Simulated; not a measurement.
**A series of single points on InSe**

System: InSe (P-6m2, 8 atoms in the cell).
Method: Kohn-Sham DFT of a periodic cell, PBEsol, all-electron LAPW, scalar-relativistic, no spin polarisation.

The 7 runs differ only in the geometry, by an even scaling of the cell at fixed fractional positions. The structure derives from a Materials Project entry.

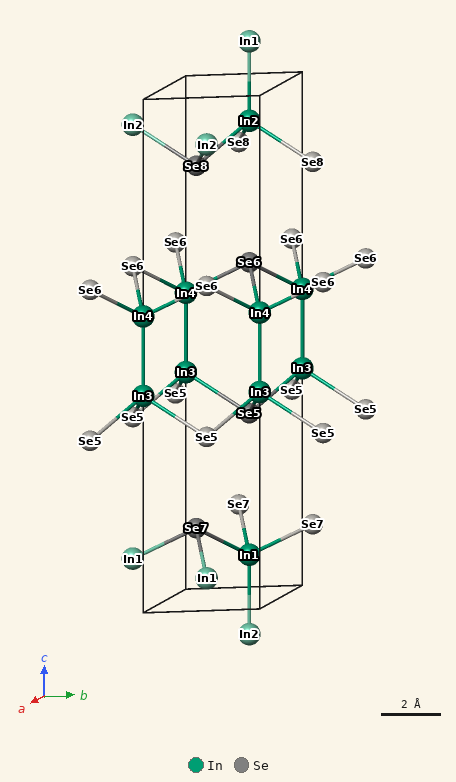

Figure 1. The structure of run 4 (ball-and-stick view of the cell of the calculation, seen slightly off an axis; neighbours outside the cell are drawn fainter; atoms are numbered from 1 in the order of the input). An atom can appear more than once, as a periodic image.

### Input of run 4
```yaml
crystal:
  lattice:
    - [4.0473293151, 0.0, 0.0]
    - [-2.0236646576, 3.5050900044, 0.0]
    - [0.0, 0.0, 18.05206491]
  atoms:
    - { symbol: In, position: [0.3333333333, 0.6666666667, 0.07739049] }
    - { symbol: In, position: [0.3333333333, 0.6666666667, 0.92260951] }
    - { symbol: In, position: [0.0, 0.0, 0.42260632] }
    - { symbol: In, position: [0.0, 0.0, 0.57739368] }
    - { symbol: Se, position: [0.3333333333, 0.6666666667, 0.35298428] }
    - { symbol: Se, position: [0.3333333333, 0.6666666667, 0.64701572] }
    - { symbol: Se, position: [0.6666666667, 0.3333333333, 0.14699993] }
    - { symbol: Se, position: [0.6666666667, 0.3333333333, 0.85300007] }
kpoints:
  mp_grid: { grid: [8, 8, 2] }
scf:
  occupations: { method: fermi_dirac, width: 0.05 }
hamiltonian:
  xc: pbesol
  pseudopotentials: { kind: all_electron, lapw: { basis_error: 0.001 } }
output:
  forces: true
  stress: true
  eigenvalues: true
```

Command:
```bash
dft run input.yaml --threads 4 --pin off --max-ram 12288MiB --backend cpu --events-out ev --progress --plain --runs-dir out
```

Run 3 differs from it as follows:
```diff
-    - [4.0473293151, 0.0, 0.0]
-    - [-2.0236646576, 3.5050900044, 0.0]
-    - [0.0, 0.0, 18.05206491]
+    - [4.0201652126, 0.0, 0.0]
+    - [-2.0100826064, 3.4815652016, 0.0]
+    - [0.0, 0.0, 17.9309064614]
```

### Results, with one run withheld

| run | volume per atom (Å³) | free energy per atom, from the lowest run given (meV) | pressure (GPa) | gap on the mesh (eV) |
| --- | --- | --- | --- | --- |
| 1 | 30.091 | 7.86 | 2.27 | 0.81 |
| 2 | 30.731 | 1.10 | 1.14 | 0.75 |
| 3 | 31.371 | ? | ? | ? |
| 4 | 32.011 | 0.00 | −0.78 | 0.64 |
| 5 | 32.652 | 4.76 | −1.58 | 0.60 |
| 6 | 33.292 | 12.56 | −2.30 | 0.55 |
| 7 | 33.932 | 23.05 | −2.93 | 0.51 |

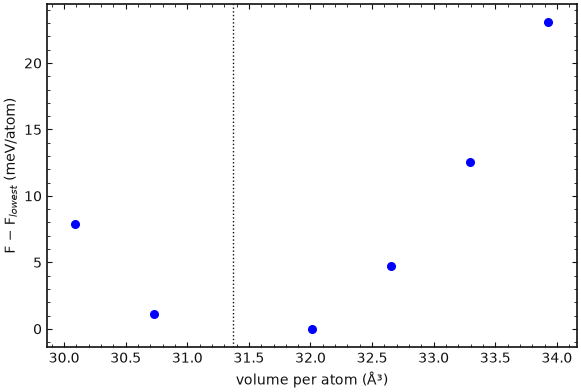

Figure 2. Free energy per atom of the runs given; the dotted line marks run 3.

Fit the runs given and predict run 3.

A cubic polynomial in V^(−2/3) (the Birch–Murnaghan form), fitted to the 6 runs given, misses them by under 0.01 meV per atom. With x = V^(−2/3) − 0.09907 Å⁻², it reads F = 0.29283 − 2603 x + 1.0007e+06 x² + 3.5781e+06 x³ (meV per atom). At run 3 it gives −1.36 meV per atom, and the run itself gives −1.36. The slope of the fit gives a pressure −dF/dV of 0.12 GPa there, and the run prints 0.12 GPa. The fit has its minimum at 31.452 Å³ per atom, where V d²F/dV² gives 46.3 GPa. Cell shape and fractional positions are held, so this is the stiffness under even scaling; the relaxed bulk modulus wasn't computed and can be far lower in a crystal of layers, chains or molecules like this one. The gap on the mesh goes, without turning, from 0.81 eV in run 1 to 0.51 eV in run 7; run 3 has 0.69 eV. These are gaps of this functional on this mesh, which can miss the band edges; they aren't the measured gap.

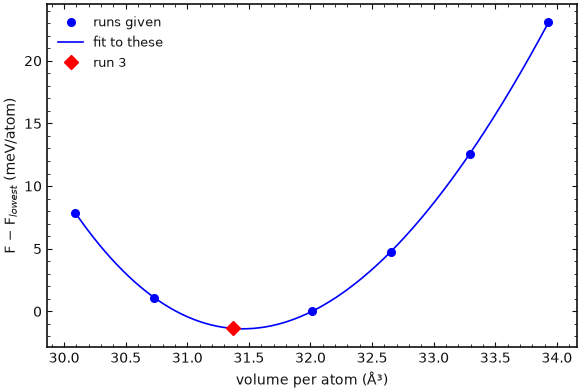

Figure 3. The fit and the withheld run.

### Output, shortened to warnings, some set-up lines, iterations and results (run 3)
```
Basis set: ecut = 272.5290976190941 eV, 2605 PW (Γ), exchange–correlation at level 2
Symmetry: 12 space group operations
k-points: 20 of 128 (time reversal used)
Initial density: superposition of atomic densities (chi_scale 0.1, normalization cell, long waves 52 % of neutral atoms (reshape's long-wave potential 1.52 eV rms, cloud 2.62 Å wide))
[...]
SCF iter   1: F=—  HF=-904222.197384 eV  |F-HF|=—  |Δ(HF+E_count)|=         —  Δρ=2.39e-2  dr2=2.85e0  ethr=1.58e-3  ⟨swp⟩=2.0  Hψ=13650  notcnv=0
SCF iter   2: F=—  HF=-904221.393560 eV  |F-HF|=—  |Δ(HF+E_count)|=   8.04e-1  Δρ=1.08e-2  dr2=4.68e-1  ethr=1.58e-3  ⟨swp⟩=3.0  Hψ=6699  notcnv=0
SCF iter   3: F=—  HF=-904221.313765 eV  |F-HF|=—  |Δ(HF+E_count)|=   7.98e-2  Δρ=6.11e-3  dr2=1.46e-1  ethr=2.60e-4  ⟨swp⟩=2.0  Hψ=6564  notcnv=0
SCF iter   4: F=—  HF=-904221.298925 eV  |F-HF|=—  |Δ(HF+E_count)|=         —  Δρ=1.12e-3  dr2=7.47e-3  ethr=4.16e-6  ⟨swp⟩=2.0  Hψ=10713  notcnv=0
SCF iter   5: F=—  HF=-904221.298245 eV  |F-HF|=—  |Δ(HF+E_count)|=   6.80e-4  Δρ=3.47e-4  dr2=5.54e-4  ethr=4.15e-6  ⟨swp⟩=2.2  Hψ=6274  notcnv=0
SCF iter   6: F=—  HF=-904221.298539 eV  |F-HF|=—  |Δ(HF+E_count)|=   2.95e-4  Δρ=1.56e-4  dr2=8.79e-5  ethr=3.08e-7  ⟨swp⟩=3.0  Hψ=6440  notcnv=0
SCF iter   7: F=—  HF=-904221.298672 eV  |F-HF|=—  |Δ(HF+E_count)|=   1.32e-4  Δρ=6.34e-5  dr2=1.95e-5  ethr=4.88e-8  ⟨swp⟩=3.0  Hψ=6480  notcnv=0
SCF iter   8: F=—  HF=-904221.298705 eV  |F-HF|=—  |Δ(HF+E_count)|=   3.33e-5  Δρ=1.77e-5  dr2=1.70e-6  ethr=1.09e-8  ⟨swp⟩=3.0  Hψ=6557  notcnv=0
SCF iter   9: F=—  HF=-904221.298710 eV  |F-HF|=—  |Δ(HF+E_count)|=   5.15e-6  Δρ=6.59e-6  dr2=1.85e-7  ethr=9.47e-10  ⟨swp⟩=3.0  Hψ=6581  notcnv=0
SCF iter  10: F=-904221.298711 eV  HF=-904221.298710 eV  |F-HF|=1.75e-7  |Δ(HF+E_count)|=   3.50e-7  Δρ=3.49e-6  dr2=5.48e-8  ethr=1.03e-10  ⟨swp⟩=3.0  Hψ=6512  notcnv=0
SCF 1 converged in 10 iterations: F = -904221.298711 eV  dr2 = 5.48e-8
SCF converged after 10 iterations
Free energy (F): -904221.298711 eV
Harris-Foulkes:  -904221.298710 eV  (|F-HF|=1.75e-7)
Internal energy: -904221.298689 eV  (E = F + TS)
E sigma→0 (E₀):  -904221.298700 eV
Entropy (-TS):   -0.000021 eV (-0.003 meV/atom)
Fermi energy:    8.021035 eV
--- Per-component energies (eV) ---
  E_band       = -9125.708946
  E_kinetic    = 942155.872595
  E_xc         = -26518.571056
  E_electrostatic = -1819858.600228  (all electrons and nuclei)
  E_smearing   = -0.000021  (= −TS)
  E_closure    = 0.000000  (closes the sum)
  E_atoms      = -904190.249557  (free atoms, spherical and without spin; not in F)
  Σ components = -904221.298711   (vs F -904221.298711, Δ=0.00e0)
  Basis errors (estimates in eV, not in F): energy 4.6e-4 per atom: plane waves 4.2e-4 (2.5e-4 summed), levels above the bands 1.7e-69, relativity 2.6e-8, radial functions 4.2e-5, core shells 2.6e-7; eigenvalues (radial functions only) 9.4e-7; not estimated: angular momenta, meshes, grids; target …
--- Forces (eV/Å), atoms counted from 1 ---
  atom   1  In     0.00000000     0.00000000    -0.12630328
  atom   2  In     0.00000000     0.00000000     0.12630328
  atom   3  In     0.00000000     0.00000000     0.12586054
  atom   4  In     0.00000000     0.00000000    -0.12586054
  atom   5  Se    -0.00000000    -0.00000000    -0.17060427
  atom   6  Se    -0.00000000    -0.00000000     0.17060427
  atom   7  Se    -0.00000000    -0.00000000     0.17080864
  atom   8  Se    -0.00000000    -0.00000000    -0.17080864
  max |Σ_I F_I| component: 3.70e-17 eV/Å
--- Stress (GPa, compression-positive) ---
        0.033287      -0.000000       0.000000
       -0.000000       0.033287       0.000000
        0.000000       0.000000       0.299255
  P = ⅓ Tr σ = 0.1219 GPa (1.219 kbar)
```

Timing: 7 timed runs behind this (PBEsol single point; inputs of 8 atoms) needed 82 to 86 s of wall time each (median 83 s), on 4 threads of AMD EPYC 7R43 (Zen 3). The hosts were shared, so the times are rough. The program was a development build.
